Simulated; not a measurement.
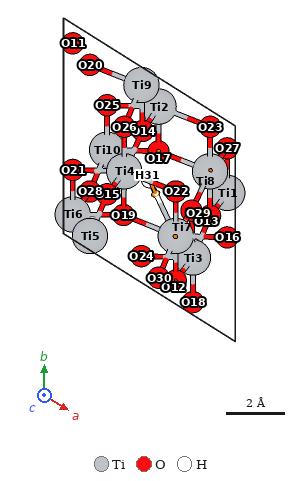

This is a relaxation of a defect cell of composition Ti10HO20. The starting structure is drawn; orange arrows show the displacements, at their true length.

Style: ball-and-stick. Shown: the cell of the calculation (origin shifted), along the c axis.

Atoms near the defect were shaken at random by about 0.05 Å in each direction, so part of the fall in energy undoes that.

All numbers below come from DFT PBE, scalar-relativistic, plane waves, PAW. Set-up: plane-wave cutoff 420 eV; k-point mesh 2 × 2 × 2; occupations gaussian; smearing width 0.02 eV; mesh shifted by (0.5, 0.5, 0.5); collinear spin; atoms relaxed in a fixed cell; force threshold 0.03 eV/Å; at most 40 steps.

Which element moves most?

Answer. Hydrogen: up to 0.95 Å, against 0.24 Å for oxygen.

What happened in the run?

Answer. Over 12 accepted moves (13 points after the start) the energy falls by 2.641 eV per cell of the calculation. The largest force component goes from 0.9 to 0.0064 eV/Å. The line search rejected the trial step at point 8 of the run, counted from 0. The atom that moves furthest is H31 (0.95 Å along [1 −1 −1]). Largest moves by element: H 0.95 Å, O 0.24 Å, Ti 0.16 Å. The lattice vectors keep their values. Near-neighbour distances that change, for instance: O29–H31 1.874 → 0.982 Å, Ti4–H31 2.491 → 3.279 Å, Ti3–Ti7 3.080 → 3.261 Å, Ti8–O29 1.907 → 2.087 Å. New near contacts form, among them: O29–H31 (1.87 → 0.98 Å). Among the angles between lasting bonds that change: O19–Ti7–O29 89.5° → 80.0°, Ti3–O12–Ti7 102.5° → 111.3°, O24–Ti3–O29 100.8° → 92.7°. The run took 4 min on 8 threads of Arm Neoverse V2 (shared host), peak memory 2.1 GiB.

Limits of the set-up: the k-point mesh may be coarse for a cell with partly filled bands; the periodic images lie only 7.7 Å apart, so the values are limited by the cell's size.
